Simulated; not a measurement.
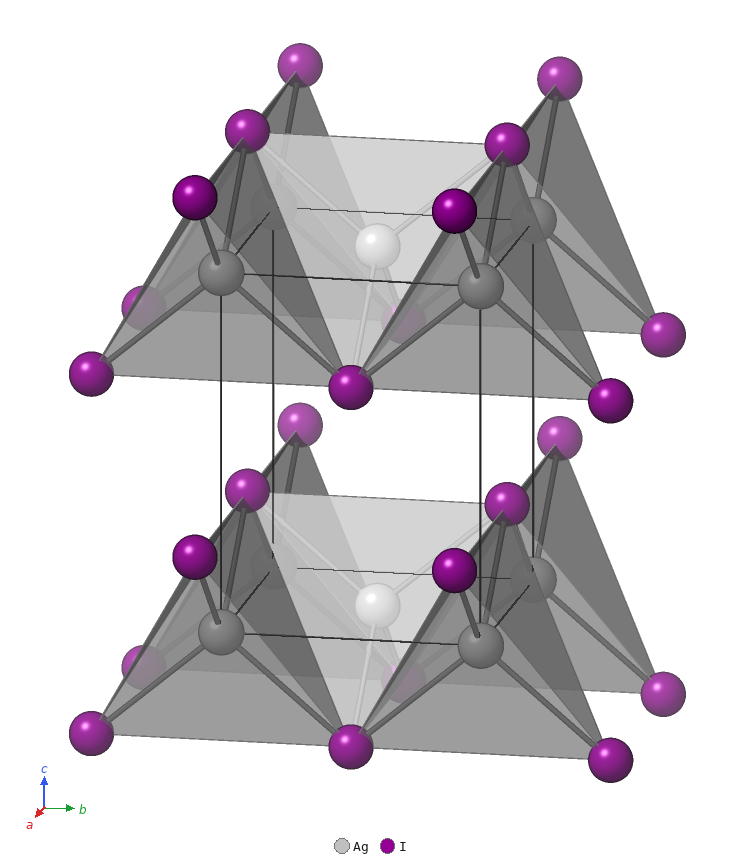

Polyhedral representation of a periodic structure, projected slightly off an axis. The conventional unit cell is drawn as a box. Some atoms of the next cells are drawn as well.

AgI, space group P4/nmm (No. 129), a = 4.395 Å, b = 4.395 Å, c = 6.167 Å, α = 90.00°, β = 90.00°, γ = 90.00°. The starting point was a structure listed in the Materials Project. The cell was then strained or its atoms displaced on purpose. It went into a calculation with the program.

This one geometry was computed with an electronic-structure code (DFT, plane waves, PAW) at three levels of theory: r2SCAN, HSE06 and PBE.

**How does the band gap change with the level of theory?**

PBE: a gap of 1.25 eV, direct; r2SCAN: a gap of 1.70 eV, direct; HSE06: a gap of 2.28 eV, direct.

**Collect the results in a table.**

| level | cutoff (eV) | k-mesh of the run's cell | gap (eV) | pressure (GPa) |
| --- | --- | --- | --- | --- |
| r2SCAN | 500 | 6×6×4 | 1.70 | 1.9 |
| HSE06 | 420 | 4×4×4 | 2.28 | 2.3 |
| PBE | 420 | 6×6×4 | 1.25 | 2.6 |

Gaps are taken on the k-mesh, the band path or extra points of each run.

Wall time of the runs with 4 atoms in the input: PBE single point, 2.9 s; r2SCAN single point, 7.8 s; HSE06 single point, 69 s. They ran on 4 threads of Arm Neoverse V1. Each time covers all that its run computed. The hosts were shared with other jobs. The program was a development build.
